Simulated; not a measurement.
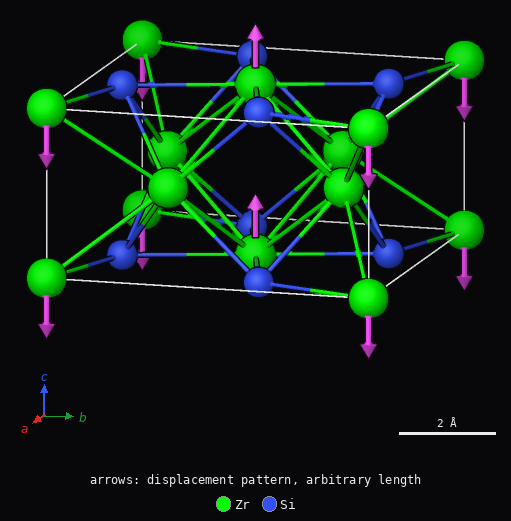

The lowest optical mode of crystalline Zr$_{3}$Si$_{2}$, space group P4/mbm (No. 127), at the zone centre. The pink arrows give the relative displacements of the atoms. Style: ball-and-stick. Shown: the cell of the calculation, slightly off an axis.

Level of theory: DFT LDA, scalar-relativistic, plane waves, PAW. Settings: plane-wave cutoff 420 eV; k-point mesh 6 × 6 × 10; occupations fermi dirac; smearing width 0.15 eV; no spin polarisation.

The frequencies depend somewhat on the k-mesh and the smearing.

Is this crystal at a minimum with respect to the drawn distortion?

Answer. Yes: this softest mode has a real frequency, and so have all others here. That speaks for this wave vector alone: the rest of the zone isn't judged here. This is the A₁u mode at 128 cm⁻¹, the lowest optical level, silent by symmetry (neither infrared- nor Raman-active). The Zr (4h) and Si atoms stay at rest; all motion is along c; atoms of one kind move against one another, with no net shift of their sublattice.

Cost: the LDA phonon run behind this took 3.4 min of wall time on 4 threads of virtual AMD Turin (Zen 5), with a peak memory of 4.2 GiB. The command was `dft run input.yaml --threads 4 --pin off --max-ram 12288MiB --backend cpu --events-out ev --progress --plain --runs-dir out`. The host was shared, so the time is rough. The program was a development build.
